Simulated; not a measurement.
## YAl3 (Pm-3m): the states at the Fermi level

The calculation's input:

```yaml
crystal:
  lattice:
    - [4.24003056, 0.0, 0.0]
    - [0.0, 4.24003056, 0.0]
    - [0.0, 0.0, 4.24003056]
  atoms:
    - { symbol: "Y", position: [0.0, 0.0, 0.0] }
    - { symbol: Al, position: [0.0, 0.5, 0.5] }
    - { symbol: Al, position: [0.5, 0.5, 0.0] }
    - { symbol: Al, position: [0.5, 0.0, 0.5] }
basis:
  ecutwfc: 420
kpoints:
  mp_grid: { grid: [10, 10, 10] }
hamiltonian:
  xc: pbe
scf:
  occupations: { method: gaussian, width: 0.05 }
output:
  forces: true
  eigenvalues: true
  eigenstates:
    nscf_kmesh: { grid: [28, 28, 28] }
    top_band: c6
    de_dk: true
    localisation: true
  stress: true
checkpoint:
  write: ck
  compress: false
  write_wavefunctions: false
  write_every: 100000
```

Run with:

```sh
dft run input.yaml --threads 1 --pin off --max-ram 3072MiB --backend cpu --events-out ev --progress --plain --runs-dir out
```

Theory: DFT PBE, scalar-relativistic, plane waves, PAW; levels and slopes on a dense k mesh at the converged density. No spin polarisation. The levels come from a k mesh of 28×28×28 points. The geometry was not relaxed. The cell comes from a database of computed structures, not from a measurement.

## 1. The sheets

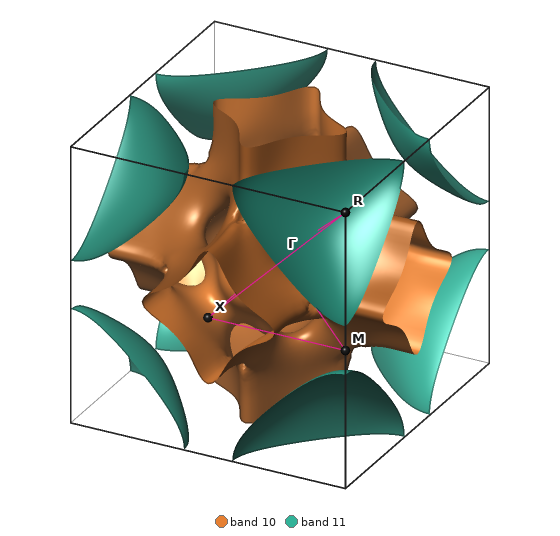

Computed Fermi surface of this crystal. Each colour is one band. The brighter face of a sheet looks towards empty states.

Q: Describe the Fermi surface sheet by sheet.

A: Two bands cross the Fermi level; this is a three-dimensional metal.

Band 10: an open hole network that joins neighbouring zones in all directions (21 % of the zone).
Band 11: one electron pocket centred at R (21 % of the zone).
A pocket cut by a face of the zone is counted once with the part on the opposite face.

## 2. Weight on the atoms

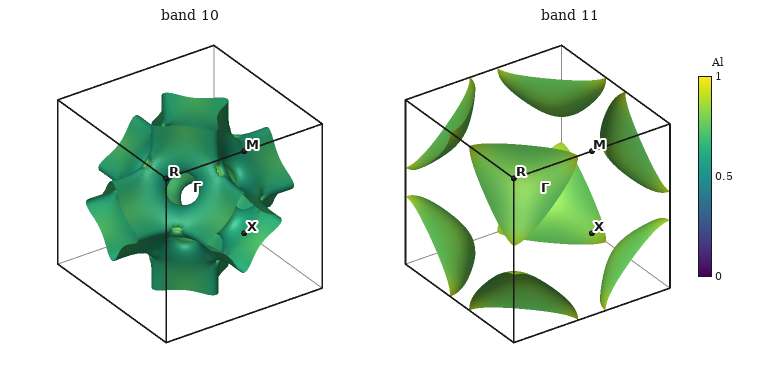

Fermi surface of this crystal, coloured by the weight of the states on Al (Voronoi cells).

Q: How much Al character do the sheets have, and what else?

A: Band 10: Al (67 %) and Y (33 %). Band 11: Al (79 %) and Y (21 %).

## 3. Speeds

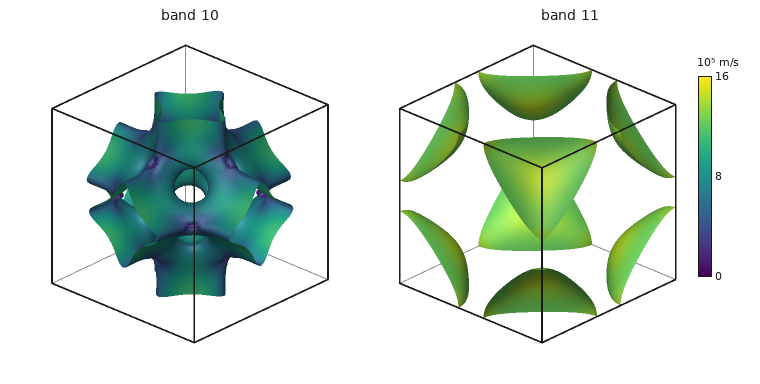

Fermi surface of this crystal, coloured by the Fermi speed.

Q: How fast are the electrons on each sheet?

A: Band 10: 4.1 to 11 × 10⁵ m/s over most of the sheet, 6.8 × 10⁵ m/s on average over states. Band 11: 12 to 14 × 10⁵ m/s over most of the sheet, 13 × 10⁵ m/s on average over states.

Q: Which of these bands adds most to the density of states at the Fermi level?

A: Band 10, with 0.98 of 1.3 states/eV per cell.

## 4. Cuts and bands

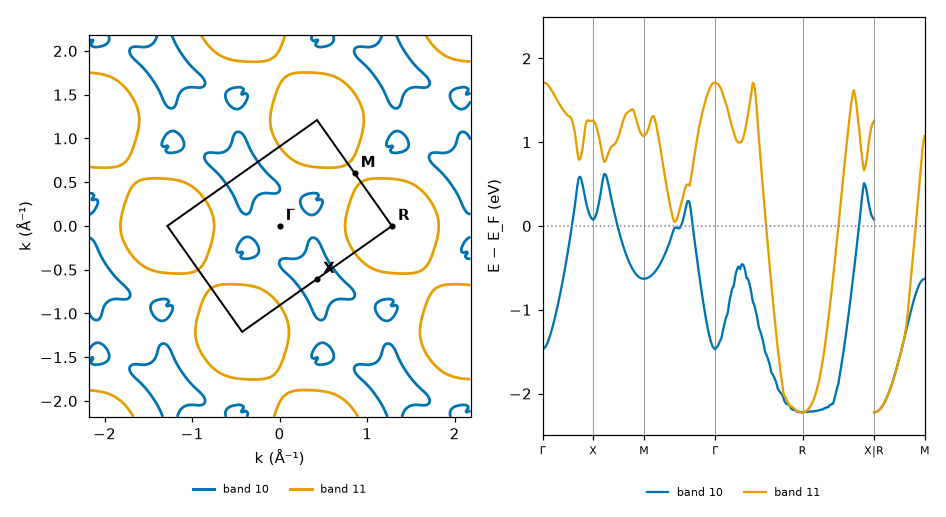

This crystal: cut through the Fermi surface in the plane through Γ, R and M, and the bands that cross the Fermi level.

Q: Give each band's level at the labelled points, in eV from the Fermi level.

A:
| band | Γ | R | M | X |
| --- | --- | --- | --- | --- |
| band 10 | −1.47 | −2.22 | −0.63 | +0.08 |
| band 11 | +1.71 | −2.22 | +1.07 | +1.25 |

Negative values are filled states.

Spin-orbit coupling is left out; with Y it can split, shift or remove sheets. Necks and pockets thinner than about two mesh steps aren't resolved, so separate pockets may in truth be joined.

The run (self-consistency and the dense mesh) took 27 s on 1 thread of Arm Neoverse V2 (shared host), peak memory 0.62 GiB.
